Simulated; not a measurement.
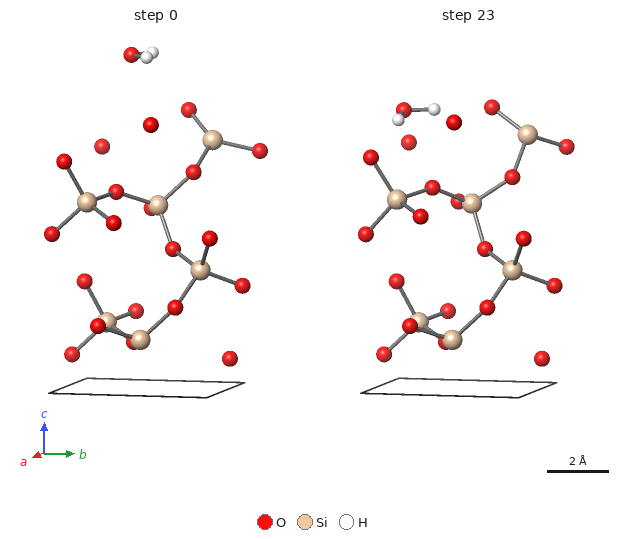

The structure of a slab of composition Si6H2O13 (cut from the P3_221 phase) before (left) and after (right) a constrained relaxation, at one scale.

Style: ball-and-stick. Shown: the cell of the calculation, outlined in the plane, without the vacuum (origin shifted), slightly off an axis.

Case: 1 H2O a cell, flat, over a hollow Si-O-O site. The slab is the (1 0 0) face of SiO2 with H2O on it. 9 atoms are held fixed.

Method: DFT PBE+D3(BJ), scalar-relativistic, plane waves, PAW. Set-up: plane-wave cutoff 420 eV; k-point mesh 3 × 3 × 1; occupations gaussian; smearing width 0.05 eV; no spin polarisation; dipole correction; atoms relaxed in a fixed cell; force threshold 0.04 eV/Å; at most 100 steps.

### Summarise the run.

An H atom moves most: 2.89 Å at 44° to the normal (−c side). By element the largest moves are H 2.89 Å, O 2.28 Å, Si 0.58 Å. The lattice vectors keep their values. Among the contacts that change: O–Si 4.295 → 1.849 Å, O–Si 1.619 → 1.670 Å, O–Si 1.522 → 1.555 Å, H–O 0.990 → 1.022 Å. New near contacts form: O–Si (4.30 → 1.85 Å). Among the angles between lasting bonds that change: Si–O–Si 139.7° → 156.6°, O–Si–O 125.6° → 112.3°, Si–O–Si 139.5° → 145.8°. After 22 accepted moves (23 points after the start) the energy has fallen by 1.717 eV per cell of the calculation. Largest force component left free by the constraints: 0.82 eV/Å at the start, 0.032 eV/Å at the end. The line search rejected the trial step at point 20 of the run, counted from 0. The run may lie on a higher electronic state than the lowest, so the end point isn't shown to be the ground-state structure. Cost: 7.9 min on 2 threads of Arm Neoverse V2, with other jobs on the host, peak memory 1.1 GiB.

Limits of the set-up: the periodic images lie only 4.9 Å apart, so the values are limited by the cell's size.
